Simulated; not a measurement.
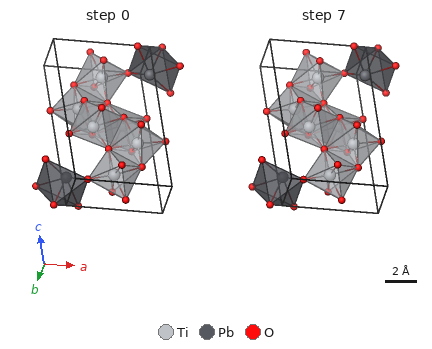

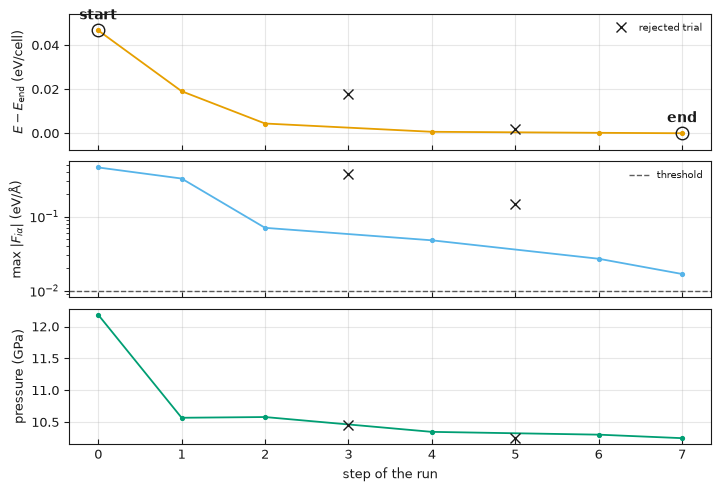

First and last geometry of a relaxation of solid Ti$_{3}$PbO$_{7}$ (set up in P2_1/m), with the history of the run. Style: polyhedral. Shown: the cell of the calculation, from a free direction.

Case: volume × 0.94, shape and atoms relaxed.

Theory: DFT r2SCAN, scalar-relativistic, plane waves, PAW.

The input:
```yaml
crystal:
  lattice:
    - [6.4597416334, 0.0, 0.0024973764]
    - [0.0, 3.7483153189, 0.0]
    - [-1.4859027268, 0.0, 10.3916148538]
  atoms:
    - { symbol: Ti, position: [0.5528583456, 0.75, 0.8996651761] }
    - { symbol: Ti, position: [0.4471416544, 0.25, 0.1003348239] }
    - { symbol: Ti, position: [0.693146712, 0.75, 0.5636670851] }
    - { symbol: Ti, position: [0.306853288, 0.25, 0.4363329149] }
    - { symbol: Ti, position: [0.2541243381, 0.75, 0.6575283818] }
    - { symbol: Ti, position: [0.7458756619, 0.25, 0.3424716182] }
    - { symbol: Pb, position: [0.0117551182, 0.75, 0.1527925609] }
    - { symbol: Pb, position: [0.9882448818, 0.25, 0.8472074391] }
    - { symbol: O, position: [0.4725655901, 0.75, 0.0750091769] }
    - { symbol: O, position: [0.5274344099, 0.25, 0.9249908231] }
    - { symbol: O, position: [0.7425756757, 0.75, 0.3801553159] }
    - { symbol: O, position: [0.2574243243, 0.25, 0.6198446841] }
    - { symbol: O, position: [0.3563694542, 0.75, 0.4785526414] }
    - { symbol: O, position: [0.6436305458, 0.25, 0.5214473586] }
    - { symbol: O, position: [0.8353478857, 0.75, 0.9467930428] }
    - { symbol: O, position: [0.1646521143, 0.25, 0.0532069572] }
    - { symbol: O, position: [0.9564888408, 0.75, 0.6275411172] }
    - { symbol: O, position: [0.0435111592, 0.25, 0.3724588828] }
    - { symbol: O, position: [0.5683457074, 0.75, 0.7155780311] }
    - { symbol: O, position: [0.4316542926, 0.25, 0.2844219689] }
    - { symbol: O, position: [0.2476929575, 0.75, 0.8270562642] }
    - { symbol: O, position: [0.7523070425, 0.25, 0.1729437358] }
basis:
  ecutwfc: 500
kpoints:
  mp_grid: { grid: [4, 8, 4] }
hamiltonian:
  xc: r2scan
scf:
  occupations: { method: gaussian, width: 0.02 }
output:
  forces: true
  stress: true
  eigenvalues: true
relax:
  adjacent_minimum: "off"
  f_tol: 0.01
  max_steps: 30
  cell: { stress_tol: 0.1, fix: [volume] }
```

Launched with:
```bash
dft run input.yaml --threads 4 --pin off --max-ram 10240MiB --backend cpu --events-out ev --progress --plain --runs-dir out
```

**Read the history and describe the run.**

The run was cut off at its time limit before the relaxation converged, so the last structure is only a point on the way. Over 5 accepted moves (7 points after the start) the energy falls by 46.7 meV per cell of the calculation. Largest force component: 0.46 eV/Å at the start, 0.017 eV/Å at the end. Pressure: 12.18 GPa at the start and 10.25 GPa at the end. The line search rejected the trial steps at points 3, 5 of the run, counted from 0. The largest moves relative to the cell, 0.050 Å, are those of Pb7 and Pb8. Pb8 goes along [−2 0 −1]. By element the largest moves are Pb 0.050 Å, O 0.044 Å, Ti 0.025 Å. The drawn cell changes at constant volume: a 6.460 → 6.445 Å (−0.2 %), b 3.748 → 3.771 Å (+0.6 %), c 10.497 → 10.454 Å (−0.4 %), β 98.1° → 98.0°. Among the contacts that change: Ti1–O21 2.011 → 2.030 Å, Ti1–Ti2 2.970 → 2.956 Å, Ti5–O13 2.078 → 2.092 Å, Ti1–Ti5 2.966 → 2.954 Å. Among the angles between lasting bonds that change: O15–Pb8–O21 156.8° → 153.6°, Ti1–O15–Pb8 109.7° → 107.6°. The space group stays P2_1/m (No. 11). Cost: 4.3 min on 4 threads of Oxide Virtual Turin-like Processor (Zen 5), with other jobs on the host, peak memory 2.3 GiB.
